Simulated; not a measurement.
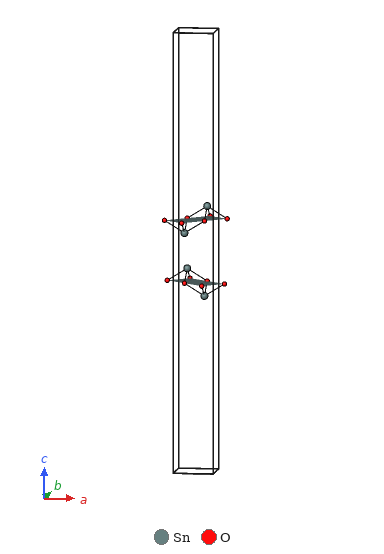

Drawn in the polyhedral manner and seen from the side at a slight tilt. Thin lines show the simulation cell, with boundary atoms drawn in all their periodic places. Some neighbours outside the box are added.

SnO, a = 3.82 Å, b = 3.82 Å, c = 42.06 Å, α = 90.00°, β = 90.00°, γ = 90.00°.

The numbers come from an electronic-structure code, DFT PBE+D3(BJ), scalar-relativistic, plane waves, PAW, using a 420 eV plane-wave basis, k-grid 6×6×1, Gaussian smearing of 0.02 eV, no spin polarisation.

> Classify it as metallic or gapped, with the value.

A semiconductor at this level, with a gap of 1.84 eV, indirect; the smallest direct gap is 2.11 eV.

Its origin is a structure based on an entry of the Materials Project, from which, or from its relaxed cell, a slab was cut. The atoms were relaxed in a fixed cell with DFT PBE+D3(BJ), scalar-relativistic, plane waves, PAW.

Time and hardware: the PBE+D3(BJ) relaxation behind this (8 atoms in its input) needed 94 s of wall time on 2 threads of Intel Xeon 6975P-C (Granite Rapids), with a peak memory of 1.3 GiB. The host was shared, so the time is rough. The program was a development build.
